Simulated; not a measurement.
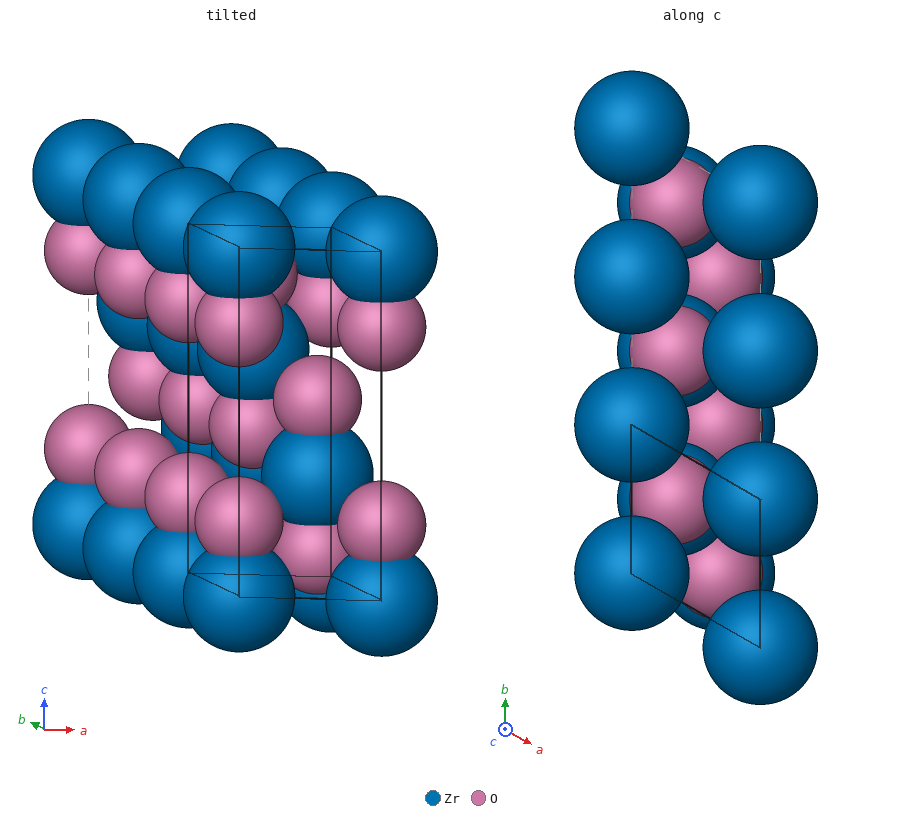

The crystal in a space-filling representation, seen slightly off an axis and along the c axis. The conventional unit cell (solid box) is repeated to 1×3×1 cells.

ZrO₂, space group R-3m (No. 166), a = 3.60 Å, b = 3.60 Å, c = 8.82 Å, α = 90.00°, β = 90.00°, γ = 120.00°.

The calculation: DFT r2SCAN, scalar-relativistic, plane waves, PAW, with 500 eV cutoff, k-points about 0.27 Å⁻¹ apart, Gaussian smearing of 0.05 eV, no spin polarisation.

> Is the electronic structure metallic or gapped?

An insulator at this level, with a gap of 3.44 eV on the k-mesh (the true edges may lie between mesh points, so the gap can be somewhat smaller).

> What is the computed pressure?

The computed pressure is 25.0 GPa (compressed: it would expand).

Its origin is a structure as deposited in the Crystallography Open Database. The cell was then strained or its atoms displaced on purpose. A calculation with the program used it as input.

At this level of theory the run's own cell isn't at rest (compressed, at 25 GPa and force components up to 4.8 eV/Å), so its distances can differ from those at equilibrium, the more so the softer the solid.

Timing: the r2SCAN single point behind this (3 atoms in its input) took 6 s of wall time on 2 threads of Intel Xeon at 2.5 GHz (Skylake/Cascade Lake), with a peak memory of 0.44 GiB. Command: `dft run input.yaml --threads 2 --pin off --max-ram 5120MiB --backend cpu --events-out ev --progress --plain --runs-dir out`. The host was shared with other jobs. The program was a development build.
